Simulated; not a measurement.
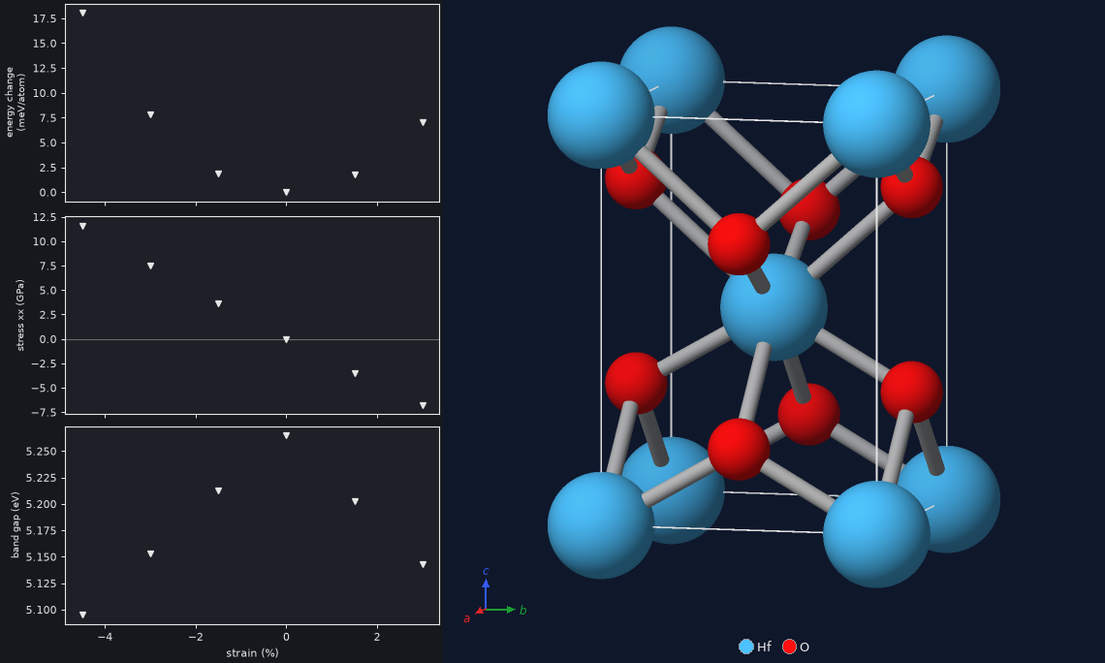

Energy change, stress xx and band gap against strain for HfO₂, space group P4_2/nmc (No. 137). The cell is drawn beside the plot.

The energy rises on both sides of the starting structure, which is therefore the lowest of these points. The energy change is 18.08 meV/atom at strain −4.5 % and 7.09 meV/atom at 3.0 %; the lowest computed point is at strain 0.0 % (0.00 meV/atom), and no other minimum shows among the points. The stress xx falls from 11.62 GPa at strain −4.5 % to −6.77 GPa at 3.0 %, and changes sign near 0.0 %. The band gap stays open and runs from 5.095 eV at strain −4.5 % to 5.143 eV at 3.0 %, with its largest value, 5.265 eV, at 0.0 %.

Method: energy, stress and cell of a relaxed crystal along a series of strains, atoms and what the cell freedom names relaxed within the symmetry; stress is positive in compression; plane waves with PAW datasets, Γ-centred k mesh; energies extrapolated to zero smearing. Level: r2SCAN, no spin polarisation.

wave cutoff 500 eV; k mesh 6×6×6; occupations Gaussian; smearing width 0.02 eV; strain kind uniaxial along a; cell freedom lengths b and c free, angles held.

The given structure:
```yaml
crystal:
  lattice:
    - [3.57682, 0.00000, 0.00000]
    - [0.00000, 3.57682, 0.00000]
    - [0.00000, 0.00000, 5.20267]
  atoms:
    - { symbol: Hf, position: [0.50000, 0.50000, 0.50000] }
    - { symbol: Hf, position: [0.00000, 0.00000, 0.00000] }
    - { symbol: O, position: [0.00000, 0.50000, 0.69616] }
    - { symbol: O, position: [0.50000, 0.00000, 0.80384] }
    - { symbol: O, position: [0.50000, 0.00000, 0.30384] }
    - { symbol: O, position: [0.00000, 0.50000, 0.19616] }
```

Wall-clock times with 6 atoms in the input: r2SCAN single point, 4.4 s on one thread of AMD EPYC 9R45 (Zen 5); r2SCAN cell relaxation (5 runs), 2.4 to 3.2 min each on one thread of Intel Xeon Platinum 8259CL (Skylake/Cascade Lake). Launch command: `dft run input.yaml --threads 1 --pin off --max-ram 2560MiB --backend cpu --events-out ev --progress --plain --runs-dir out`. This isn't a like-for-like benchmark. The hosts were shared, and the program was a development build.
